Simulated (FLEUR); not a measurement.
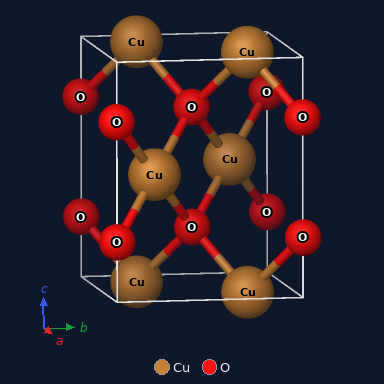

System: CuO, space group C2/c (No. 15). The picture shows the conventional cell.

Structure:
```xyz
4
Lattice="2.8795 0.0000 0.0000 0.0391 2.8793 0.0000 0.0175 0.0172 5.1763" Properties=species:S:1:pos:R:3 pbc="T T T"
Cu    0.0195    1.4396    0.0000
Cu    1.4485    0.0086    2.5882
O     2.8881    0.0177    3.8817
O     0.0479    2.8788    1.2947
```

How it was computed, with FLEUR MaX-R8.1 (later development tree): all-electron LAPW DFT, no spin polarisation; energies at scaled volumes of the given cell, shape and fractions fixed, counted from the fit's minimum, third-order Birch-Murnaghan fit. Level: PBEsol.

```csv
setting,value
k mesh,9×9×5
occupations,Fermi–Dirac
smearing width,0.05 eV
potentials,all electron
program settings,"basis FLAPW, kmax 5.27 1/bohr"
```

Predict the energy against volume. The volume takes the values 10.09, 10.30, 10.73, 11.16, 11.37 Å³/atom.

A third-order Birch–Murnaghan fit gives V0 = 10.60 Å³/atom, B0 = 175 GPa and B′ = 4.7. The energy is 14.98 meV/atom at volume 10.09 Å³/atom and 26.91 meV/atom at 11.37 Å³/atom; the lowest computed point is at volume 10.73 Å³/atom (0.86 meV/atom), and no other minimum shows among the points.

```json
{"volume (Å³/atom)": "10.09", "energy (meV/atom)": "14.98"}
{"volume (Å³/atom)": "10.30", "energy (meV/atom)": "4.88"}
{"volume (Å³/atom)": "10.73", "energy (meV/atom)": "0.86"}
{"volume (Å³/atom)": "11.16", "energy (meV/atom)": "14.53"}
{"volume (Å³/atom)": "11.37", "energy (meV/atom)": "26.91"}
```

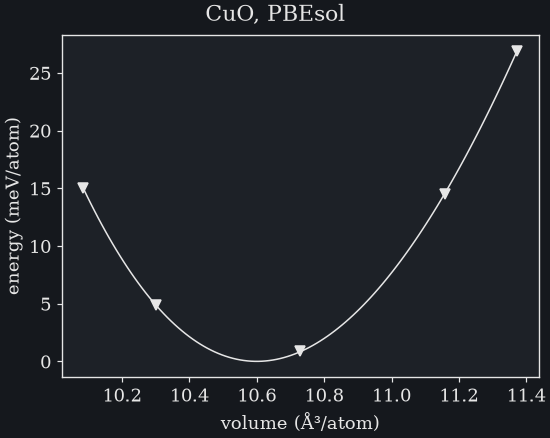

Keep in mind: the atomic fractions, and in a volume scan the shape, are frozen while scaling, which makes layered, chain and framework solids too stiff.
